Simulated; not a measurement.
# AgBr: how the settings move a single-point run

Question: which choices in the input matter for AgBr?

The COD entry's cell or inner coordinates are ideal or old and differ from later refinements, so a difference from it is no clean test against experiment.

Method: reference: DFT, r2SCAN, PAW with the program's default frozen-core files, scalar-relativistic; levels and slopes on a fine mesh, independent-particle optical spectra.

## Step 1: The system as given

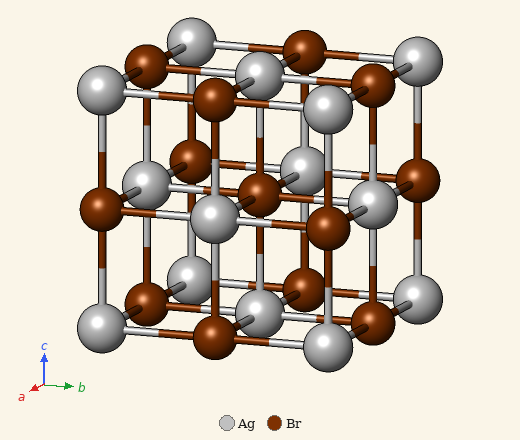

Start, viewed slightly off an axis; silver light grey, bromine brown. Atoms on the faces are drawn again on the opposite ones. The cell drawn here is the conventional one.

Structure file:

```
Ag Br
1.0
     0.00000    2.89255    2.89255
     2.89255    0.00000    2.89255
     2.89255    2.89255    0.00000
Ag Br
1 1
Direct
  0.00000 0.00000 0.00000
  0.50000 0.50000 0.50000
```

## Step 2: Reference

The input, input.yaml:

```yaml
crystal:
  lattice:
    - [0.0, 2.89254703789, 2.89254703789]
    - [2.89254703789, 0.0, 2.89254703789]
    - [2.89254703789, 2.89254703789, 0.0]
  atoms:
    - { symbol: Ag, position: [0.0, 0.0, 0.0] }
    - { symbol: Br, position: [0.5, 0.5, 0.5] }
kpoints:
  mp_grid: { grid: [6, 6, 6] }
scf:
  occupations: { method: fixed }
hamiltonian:
  xc: r2scan
  pseudopotentials: { kind: paw }
output:
  forces: true
  stress: true
  eigenvalues: true
  eigenstates:
    nscf_kmesh: { grid: [12, 12, 12] }
    de_dk: true
    e_range: [-9, 11.29281983306]
  optics:
    e_range: [0, 30]
    de: 0.2
    sigma: 0.2
    bands: { spectra_wanted_up_to: 30 }
    nscf_kmesh: { grid: [12, 12, 12] }
checkpoint:
  write: ck
  write_wavefunctions: false
```

On the command line:

```bash
> dft run input.yaml --threads 1 --pin off --max-ram 3072MiB --backend cpu --events-out ev --progress --plain --runs-dir out
```

The main lines of its log:

```text
[...]
Basis set: ecut = 500 eV, 1243 PW (Γ), exchange–correlation on 120×120×120 points (64 copies of the dense FFT grid, shifted against one another)
[...]
k-points: 16 of 216
[...]
SCF iter   1: F=—  HF=-10397.714014 eV  |F-HF|=—  |Δ(HF+E_count)|=         —  Δρ=7.49e-3  dr2=2.34e-2  dr2_τ=5.18e-3  ethr=1.77e-3  ⟨swp⟩=5.0  Hψ=1149  notcnv=0  defer=29
preconditioner: auto → none  [insulator: Δε(μ)=1.350 eV  Ē_g=11.242 eV  n_scr=14 (ndim 8)  ℏωp=22.6 eV  f_vac=0.025  ε∞_Penn≈5.1]
SCF iter   2: F=—  HF=-10397.714106 eV  |F-HF|=—  |Δ(HF+E_count)|=   9.19e-5  Δρ=3.71e-3  dr2=2.75e-3  dr2_τ=8.26e-4  ethr=9.01e-5  ⟨swp⟩=3.3  Hψ=635  notcnv=0  defer=30
[...]
SCF iter   7: F=—  HF=-10397.714099 eV  |F-HF|=—  |Δ(HF+E_count)|=  2.38e-10  Δρ=4.48e-7  dr2=1.03e-10  dr2_τ=1.69e-11  ethr=4.74e-11  ⟨swp⟩=2.0  Hψ=467  notcnv=0  defer=1
SCF iter   8: F=-10397.714099 eV  HF=-10397.714099 eV  |F-HF|=1.82e-12  |Δ(HF+E_count)|=  2.73e-11  Δρ=6.23e-8  dr2=1.68e-12  dr2_τ=2.51e-13  ethr=1.00e-12  ⟨swp⟩=8.7  Hψ=1562  notcnv=0
[...]
SCF converged after 8 iterations
Free energy (F): -10397.714099 eV
[...]
E sigma→0 (E₀):  -10397.714099 eV
Fermi energy:    7.488952 eV
[...]
  P = ⅓ Tr σ = 0.0030 GPa (0.030 kbar)
[...]
```

Wall time 30 s (1 thread of AMD EPYC 9R45 (Zen 5), shared host); peak memory 0.98 GiB.

## Step 3: Changing settings: hubbard.sites [{species: Ag, l: d, u_eff: 5.0}], hubbard.double_counting fll, xc_grid 1

Edit input.yaml of step 2 so:

```diff
@@ -15,2 +15,3 @@
   pseudopotentials: { kind: paw }
+  hubbard: { sites: [{ species: Ag, l: d, u_eff: 5.0 }], double_counting: fll }
 output:
@@ -32 +33,3 @@
   write_wavefunctions: false
+basis:
+  xc_grid: 1
```

On the command line:

```bash
> dft run input.yaml --threads 1 --pin off --max-ram 3072MiB --backend cpu --events-out ev --progress --plain --runs-dir out
```

Output:

```text
Ag: projections on atomic orbitals take those of the free atom [Ar 3d10] 4s2 4p6 4d10 5s1, of charge +0.00 (hamiltonian.pseudopotentials.projection_atoms); the dataset's partial waves leave at most 1.2e-5 of an orbital's norm unspanned inside its sphere
Br: projections on atomic orbitals take those of the free atom [Ar 3d10] 4s2 4p5, of charge +0.00 (hamiltonian.pseudopotentials.projection_atoms); the dataset's partial waves leave at most 2.8e-6 of an orbital's norm unspanned inside its sphere
Engine: dft
Pseudopotentials: kind: paw
Pseudopotential: Ag, paw, valence charge 19, recommended cutoff 500 eV (meta_gga), Ag.paw
Pseudopotential: Br, paw, valence charge 7, recommended cutoff 500 eV (meta_gga), Br.paw
Functional definition: r2SCAN
  parameter k0 = 0.174
  parameter k1 = 0.065
  parameter a1 = 4.9479
  exchange = r2scan_x(k0 = k0, k1 = k1, a1 = a1)
  correlation = r2scan_c
Crystal: 2 atoms, lattice volume = 48.403 Å³
Basis set: ecut = 500 eV, 1243 PW (Γ)
Bands: 17, of which v1, the nominal top of the filled ones, is band 13 counted from 1 (12 counted from 0)
Symmetry: 48 space group operations
Space group: Fm-3m (ITA 225), of the structure as read, at distance tolerance 3.6e-5 Å
k-points: 16 of 216
Non-local potential: Ag, projectors of the file, l = 0: 3, l = 1: 2, l = 2: 2, l = 3: 1
Non-local potential: Br, projectors of the file, l = 0: 2, l = 1: 2, l = 2: 2
PAW form: soft (Blöchl's): semilocal exchange-correlation on the pseudo side does not see the compensation charge
PAW frozen core: Ag, regenerated for the run's functional (the file was generated under x = pbe(κ = 0.804, μ = 0.2195149727645171), c = pbe(β = 0.06672455060314922))
PAW frozen core: Br, regenerated for the run's functional (the file was generated under x = pbe(κ = 0.804, μ = 0.2195149727645171), c = pbe(β = 0.06672455060314922))
PAW one-centre angular grid: Ag, 590 points (default); XC on 160 Gauss nodes
PAW one-centre angular grid: Br, 302 points (default); XC on 160 Gauss nodes
Initial density: superposition of atomic densities (chi_scale 0.1, normalization cell, long waves kept (reshape's long-wave potential 0.00 eV rms))
Initial wavefunctions: pseudopotential atomic-orbital guess
Functional: x = r2scan, c = r2scan; τ floored in thin density (d = 2e-4 eV/Å³)
SCF iter   1: F=—  HF=-10398.038043 eV  |F-HF|=—  |Δ(HF+E_count)|=         —  Δρ=4.52e-2  dr2=1.15e0  dr2_τ=9.56e-3  ethr=3.10e-3  ⟨swp⟩=4.9  Hψ=1137  notcnv=0  defer=27
preconditioner: auto → none  [insulator: Δε(μ)=1.776 eV  Ē_g=13.117 eV  n_scr=14 (ndim 8)  ℏωp=22.6 eV  f_vac=0.009  ε∞_Penn≈4.0]
SCF iter   2: F=—  HF=-10397.687092 eV  |F-HF|=—  |Δ(HF+E_count)|=   3.51e-1  Δρ=2.03e-2  dr2=1.27e-1  dr2_τ=3.25e-2  ethr=3.10e-3  ⟨swp⟩=3.0  Hψ=642  notcnv=0  defer=24
SCF iter   3: F=—  HF=-10397.650308 eV  |F-HF|=—  |Δ(HF+E_count)|=   3.68e-2  Δρ=6.55e-3  dr2=6.49e-3  dr2_τ=8.11e-4  ethr=4.88e-4  ⟨swp⟩=2.4  Hψ=566  notcnv=0  defer=30
SCF iter   4: F=—  HF=-10397.651664 eV  |F-HF|=—  |Δ(HF+E_count)|=   1.36e-3  Δρ=8.13e-4  dr2=3.55e-4  dr2_τ=2.18e-5  ethr=2.49e-5  ⟨swp⟩=2.6  Hψ=509  notcnv=0  defer=30
SCF iter   5: F=—  HF=-10397.651550 eV  |F-HF|=—  |Δ(HF+E_count)|=   1.14e-4  Δρ=1.84e-4  dr2=2.11e-5  dr2_τ=8.90e-7  ethr=1.37e-6  ⟨swp⟩=2.1  Hψ=415  notcnv=0  defer=28
SCF iter   6: F=—  HF=-10397.651542 eV  |F-HF|=—  |Δ(HF+E_count)|=   7.71e-6  Δρ=6.13e-5  dr2=1.58e-6  dr2_τ=9.93e-8  ethr=8.11e-8  ⟨swp⟩=2.0  Hψ=400  notcnv=0  defer=1
SCF iter   7: F=—  HF=-10397.651555 eV  |F-HF|=—  |Δ(HF+E_count)|=   1.25e-5  Δρ=1.04e-5  dr2=4.91e-8  dr2_τ=2.33e-9  ethr=6.07e-9  ⟨swp⟩=2.1  Hψ=369  notcnv=0
SCF iter   8: F=—  HF=-10397.651555 eV  |F-HF|=—  |Δ(HF+E_count)|=   5.58e-9  Δρ=8.62e-7  dr2=3.08e-10  dr2_τ=2.47e-11  ethr=1.89e-10  ⟨swp⟩=2.3  Hψ=453  notcnv=0
SCF iter   9: F=-10397.651555 eV  HF=-10397.651555 eV  |F-HF|=7.82e-11  |Δ(HF+E_count)|=   2.42e-9  Δρ=6.93e-8  dr2=6.14e-13  dr2_τ=6.28e-13  ethr=1.00e-12  ⟨swp⟩=6.9  Hψ=1789  notcnv=0
SCF 1 converged in 9 iterations: F = -10397.651555 eV  dr2 = 6.14e-13
NSCF: frozen V_eff on 72 k-points
Optics k sum: 0 of 72 k-points
[...]
NSCF: frozen V_eff on 1 k-points
NSCF: frozen V_eff on 72 k-points
output.optics: what the bands over the 54 summed would add to eps1, eps2 and the energy-loss function is held between a lower and an upper bound (5 Lanczos steps). eps1, eps2 and their loss function (loss_summed_bands) are given on every row as the summed bands alone make them. Along an axis, on a row where the two bounds hold the loss function to about 1 % of the greater of itself and 0.5 % of |1/eps|, its cell (loss_completed) is given, with the completed eps1 and eps2 that it is formed of (a cell that is left empty reads nan in the table and null in the record). The two bounds hold it so along every axis on all 151 rows up to 30.000 eV. The run works to bound the rows up to 30.000 eV and no higher ones: a peak of the loss function over that energy may be left empty with no warning. To have the run work for it, set output.optics.bands.spectra_wanted_up_to to a higher energy. perfect_screening_sum, loss_f_sum_n_eff and, beside carriers, perfect_screening_limit are those of loss_summed_bands: over the bounded function the two sums would run over rows that are not all bounded, and lack what the bands left out lay past the top of the energy grid. Bounded is said of the bands left out alone, which are those that the basis at basis.ecutwfc holds: it says nothing of that cutoff, of the k-point mesh, of what the sum inside its cells errs by (eps2_relative_error), of the factors of all_electron_strengths, nor of how far the SCF is converged. The bands left out are taken at the k-points, and what their mean over the points' cells stands off that by is in neither bound: the run's estimate of it, which the test of a row counts in, is 0.01 % of |eps| at the most among the values given; where the mean stood off by over 0.5 % the points' spread read 0.1 to 3 times that
SCF converged after 9 iterations
Free energy (F): -10397.651555 eV
Harris-Foulkes:  -10397.651555 eV  (|F-HF|=7.82e-11)
Internal energy: -10397.651555 eV  (E = F + TS)
E sigma→0 (E₀):  -10397.651555 eV
Fermi energy:    6.785667 eV
--- Per-component energies (eV) ---
  E_band       = -416.178673
  E_kinetic    = 663.228878
  E_local      = -3367.438347  (includes V_loc(G=0)·N_el)
  E_nonlocal   = 155.654867
  E_hartree    = 1475.747471
  E_xc         = -427.209287
  E_vxc        = -374.200724  (∫ρ·V_xc dr)
  E_hubbard    = 0.051275  (on-site DFT+U / exact-exchange correction)
  E_vhub       = -24.846015  (the Hubbard potential's part of the band-sum identity)
  E_paw        = -6196.771658  (= ΣΔE_a)
  E_vpaw       = -444.290929  (= ΣTr[D̂ρ^β])
  E_aug_tail   = 0.000052  (compensation charges beyond the density's cutoff)
  E_vtau       = 24.218605  (kinetic-family band-sum trace: ∫τ·v_τ [+ j·A + Jᵃ·Aᵃ] dr)
  E_ewald      = -2700.247302
  E_core_change = -0.667504  (= ΣΔE_core)
  E_smearing   = -0.000000  (= −TS)
  E_closure    = 0.000000  (closes the sum)
  Σ components = -10397.651555   (vs F -10397.651555, Δ=0.00e0)
--- Forces (eV/Å), atoms counted from 1 ---
  atom   1  Ag    -0.00000000     0.00000000     0.00000000
  atom   2  Br     0.00000000    -0.00000000    -0.00000000
  max |Σ_I F_I| component: 5.39e-30 eV/Å
--- Stress (GPa, compression-positive) ---
        0.658958       0.000000      -0.000000
        0.000000       0.658958       0.000000
       -0.000000       0.000000       0.658958
  P = ⅓ Tr σ = 0.6590 GPa (6.590 kbar)
--- Band table (eV; the first three rows and the last of 16) ---
  k-point 0: bands = ["-84.7886", "-47.4756", "-47.4756", "-47.4756", "-7.9230", "2.3682", "2.3682", "2.3682", "2.4003", "2.4003", "5.5745", "5.5745", "5.5745", "8.7966", "17.9377", "17.9377", "17.9377"]
  k-point 1: bands = ["-84.7886", "-47.4760", "-47.4757", "-47.4757", "-7.8231", "2.1822", "2.1822", "2.2657", "2.4400", "2.4400", "4.7161", "5.9001", "5.9001", "10.0237", "16.0880", "17.2796", "17.2796"]
  k-point 2: bands = ["-84.7886", "-47.4768", "-47.4758", "-47.4758", "-7.6105", "1.8345", "1.8345", "1.8696", "2.5797", "2.5797", "3.9410", "6.4963", "6.4963", "11.5599", "14.7061", "15.6344", "15.6344"]
  k-point 15: bands = ["-84.7886", "-47.4768", "-47.4764", "-47.4762", "-7.5341", "2.0536", "2.1528", "2.3748", "2.7418", "2.8864", "3.9047", "4.5189", "5.1088", "11.0611", "15.2216", "16.3052", "16.4175"]
Occupation matrices written to <dir>
--- Fermi surface from the table of eigenstates not read: on its mesh, or on one of the eight of every second point, the electrons fill whole bands (an insulator's do; a metal wants a denser output.eigenstates.nscf_kmesh) ---
```

Wall time 33 s (1 thread of AMD EPYC 9R45 (Zen 5), shared host); peak memory 0.9 GiB.

Changing the Hubbard U and numerical grids moves the energy by +31.3 meV/atom, and the pressure goes from 0.0 to 0.7 GPa and the gap on the mesh goes from 1.29 to 2.01 eV. The U term adds an energy of its own, so the shift says nothing about which run is better.

## Step 4: Changed: xc_grid 1

Edit input.yaml of step 2 so:

```diff
@@ -32 +32,3 @@
   write_wavefunctions: false
+basis:
+  xc_grid: 1
```

On the command line:

```bash
> dft run input.yaml --threads 1 --pin off --max-ram 3072MiB --backend cpu --events-out ev --progress --plain --runs-dir out
```

Output:

```text
[... 10 set-up lines as earlier in the session ...]
Crystal: 2 atoms, lattice volume = 48.403 Å³
Basis set: ecut = 500 eV, 1243 PW (Γ)
Bands: 17, of which v1, the nominal top of the filled ones, is band 13 counted from 1 (12 counted from 0)
[... 2 set-up lines as earlier in the session ...]
k-points: 16 of 216
[... 7 set-up lines as earlier in the session ...]
Initial density: superposition of atomic densities (neutral atoms: chi_scale 0, normalization atom), corrected by the library's trained network
[... 2 set-up lines as earlier in the session ...]
SCF iter   1: F=—  HF=-10397.714996 eV  |F-HF|=—  |Δ(HF+E_count)|=         —  Δρ=7.49e-3  dr2=2.34e-2  dr2_τ=5.17e-3  ethr=1.77e-3  ⟨swp⟩=5.0  Hψ=1149  notcnv=0  defer=29
preconditioner: auto → none  [insulator: Δε(μ)=1.350 eV  Ē_g=11.242 eV  n_scr=14 (ndim 8)  ℏωp=22.6 eV  f_vac=0.025  ε∞_Penn≈5.1]
SCF iter   2: F=—  HF=-10397.715116 eV  |F-HF|=—  |Δ(HF+E_count)|=   1.20e-4  Δρ=3.71e-3  dr2=2.76e-3  dr2_τ=8.29e-4  ethr=9.00e-5  ⟨swp⟩=3.3  Hψ=635  notcnv=0  defer=30
SCF iter   3: F=—  HF=-10397.715084 eV  |F-HF|=—  |Δ(HF+E_count)|=   3.20e-5  Δρ=1.59e-3  dr2=6.64e-4  dr2_τ=6.08e-5  ethr=1.06e-5  ⟨swp⟩=2.8  Hψ=501  notcnv=0  defer=30
SCF iter   4: F=—  HF=-10397.715116 eV  |F-HF|=—  |Δ(HF+E_count)|=   3.18e-5  Δρ=3.31e-4  dr2=2.18e-5  dr2_τ=4.82e-6  ethr=2.55e-6  ⟨swp⟩=2.1  Hψ=395  notcnv=0  defer=30
SCF iter   5: F=—  HF=-10397.715124 eV  |F-HF|=—  |Δ(HF+E_count)|=   7.87e-6  Δρ=3.88e-5  dr2=5.15e-7  dr2_τ=4.81e-8  ethr=8.38e-8  ⟨swp⟩=2.0  Hψ=396  notcnv=0  defer=2
SCF iter   6: F=—  HF=-10397.715146 eV  |F-HF|=—  |Δ(HF+E_count)|=   2.25e-5  Δρ=5.54e-6  dr2=1.22e-8  dr2_τ=7.91e-10  ethr=1.98e-9  ⟨swp⟩=2.2  Hψ=438  notcnv=0  defer=1
SCF iter   7: F=—  HF=-10397.715146 eV  |F-HF|=—  |Δ(HF+E_count)|=  3.97e-10  Δρ=4.62e-7  dr2=1.05e-10  dr2_τ=1.58e-11  ethr=4.70e-11  ⟨swp⟩=2.0  Hψ=467  notcnv=0  defer=1
SCF iter   8: F=-10397.715146 eV  HF=-10397.715146 eV  |F-HF|=0.00e0  |Δ(HF+E_count)|=   2.13e-9  Δρ=5.78e-8  dr2=1.45e-12  dr2_τ=2.10e-13  ethr=1.00e-12  ⟨swp⟩=8.7  Hψ=1580  notcnv=0
SCF 1 converged in 8 iterations: F = -10397.715146 eV  dr2 = 1.45e-12
NSCF: frozen V_eff on 72 k-points
Optics k sum: 0 of 72 k-points
[...]
NSCF: frozen V_eff on 1 k-points
NSCF: frozen V_eff on 72 k-points
output.optics: what the bands over the 55 summed would add to eps1, eps2 and the energy-loss function is held between a lower and an upper bound (5 Lanczos steps). eps1, eps2 and their loss function (loss_summed_bands) are given on every row as the summed bands alone make them. Along an axis, on a row where the two bounds hold the loss function to about 1 % of the greater of itself and 0.5 % of |1/eps|, its cell (loss_completed) is given, with the completed eps1 and eps2 that it is formed of (a cell that is left empty reads nan in the table and null in the record). The two bounds hold it so along every axis on all 151 rows up to 30.000 eV. The run works to bound the rows up to 30.000 eV and no higher ones: a peak of the loss function over that energy may be left empty with no warning. To have the run work for it, set output.optics.bands.spectra_wanted_up_to to a higher energy. perfect_screening_sum, loss_f_sum_n_eff and, beside carriers, perfect_screening_limit are those of loss_summed_bands: over the bounded function the two sums would run over rows that are not all bounded, and lack what the bands left out lay past the top of the energy grid. Bounded is said of the bands left out alone, which are those that the basis at basis.ecutwfc holds: it says nothing of that cutoff, of the k-point mesh, of what the sum inside its cells errs by (eps2_relative_error), of the factors of all_electron_strengths, nor of how far the SCF is converged. The bands left out are taken at the k-points, and what their mean over the points' cells stands off that by is in neither bound: the run's estimate of it, which the test of a row counts in, is 0.01 % of |eps| at the most among the values given; where the mean stood off by over 0.5 % the points' spread read 0.1 to 3 times that
SCF converged after 8 iterations
Free energy (F): -10397.715146 eV
Harris-Foulkes:  -10397.715146 eV  (|F-HF|=0.00e0)
Internal energy: -10397.715146 eV  (E = F + TS)
E sigma→0 (E₀):  -10397.715146 eV
Fermi energy:    7.489254 eV
--- Per-component energies (eV) ---
  E_band       = -392.934187
  E_kinetic    = 662.672634
  E_local      = -3365.247962  (includes V_loc(G=0)·N_el)
  E_nonlocal   = 155.432287
  E_hartree    = 1473.983968
  E_xc         = -427.120859
  E_vxc        = -374.085310  (∫ρ·V_xc dr)
  E_paw        = -6196.520460  (= ΣΔE_a)
  E_vpaw       = -443.883799  (= ΣTr[D̂ρ^β])
  E_aug_tail   = 0.000052  (compensation charges beyond the density's cutoff)
  E_vtau       = 24.209889  (kinetic-family band-sum trace: ∫τ·v_τ [+ j·A + Jᵃ·Aᵃ] dr)
  E_ewald      = -2700.247302
  E_core_change = -0.667504  (= ΣΔE_core)
  E_smearing   = -0.000000  (= −TS)
  E_closure    = -0.000000  (closes the sum)
  Σ components = -10397.715146   (vs F -10397.715146, Δ=0.00e0)
--- Forces (eV/Å), atoms counted from 1 ---
  atom   1  Ag    -0.00000000     0.00000000     0.00000000
  atom   2  Br     0.00000000    -0.00000000     0.00000000
  max |Σ_I F_I| component: 8.41e-30 eV/Å
--- Stress (GPa, compression-positive) ---
        0.020628       0.000000      -0.000000
        0.000000       0.020628       0.000000
       -0.000000       0.000000       0.020628
  P = ⅓ Tr σ = 0.0206 GPa (0.206 kbar)
--- Band table (eV; the first three rows and the last of 16) ---
  k-point 0: bands = ["-84.8953", "-47.5765", "-47.5765", "-47.5765", "-7.9225", "4.7842", "4.7842", "4.7842", "4.7969", "4.7969", "5.5756", "5.5756", "5.5756", "8.7821", "17.9356", "17.9356", "17.9356"]
  k-point 1: bands = ["-84.8953", "-47.5769", "-47.5765", "-47.5765", "-7.8225", "4.1399", "4.1917", "4.1917", "4.8530", "4.8530", "5.2538", "6.2910", "6.2910", "10.0146", "16.0838", "17.2728", "17.2728"]
  k-point 2: bands = ["-84.8953", "-47.5776", "-47.5767", "-47.5767", "-7.6096", "2.8933", "3.6016", "3.6016", "4.9926", "4.9926", "5.3283", "7.1318", "7.1318", "11.5550", "14.6949", "15.6252", "15.6252"]
  k-point 15: bands = ["-84.8953", "-47.5777", "-47.5773", "-47.5771", "-7.4440", "3.4554", "3.5733", "3.9139", "5.1588", "5.1742", "5.1916", "5.2410", "5.9681", "11.0611", "15.2196", "16.3034", "16.4089"]
--- Fermi surface from the table of eigenstates not read: on its mesh, or on one of the eight of every second point, the electrons fill whole bands (an insulator's do; a metal wants a denser output.eigenstates.nscf_kmesh) ---
```

Wall time 29 s (1 thread of AMD EPYC 9R45 (Zen 5), shared host); peak memory 0.91 GiB.

Changing the numerical grids moves the energy by -0.5 meV/atom.

## Step 5: All runs together

| run | ending | energy change | pressure (GPa) | gap (eV) | force (eV/Å) | cycles | time |
| --- | --- | --- | --- | --- | --- | --- | --- |
| reference | converged | 0 | 0.0 | 1.29 | 0.00 | - | 30 s |
| 1: hubbard.sites [{species: Ag, l: d, u_eff: 5.0}], hubbard.double_counting fll, xc_grid 1 | converged | +31.3 meV/atom (U changed: no physical gain or loss) | 0.7 | 2.01 | 0.00 | 9 | 33 s |
| 2: xc_grid 1 | converged | -0.5 meV/atom | 0.0 | 1.29 | 0.00 | 8 | 29 s |

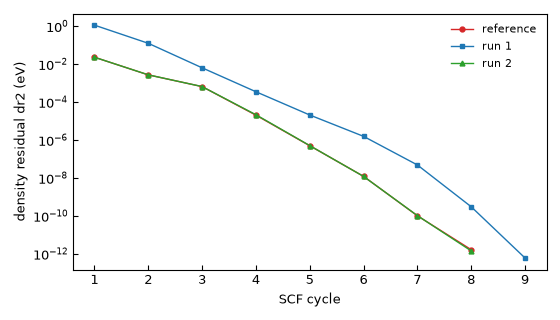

Residual by cycle in the longest SCF loop of each run; runs are numbered as in the table.

«xc_grid 1» moves the energy by -0.5 meV/atom. A changed U is a change of model: its shifts are not errors of convergence.
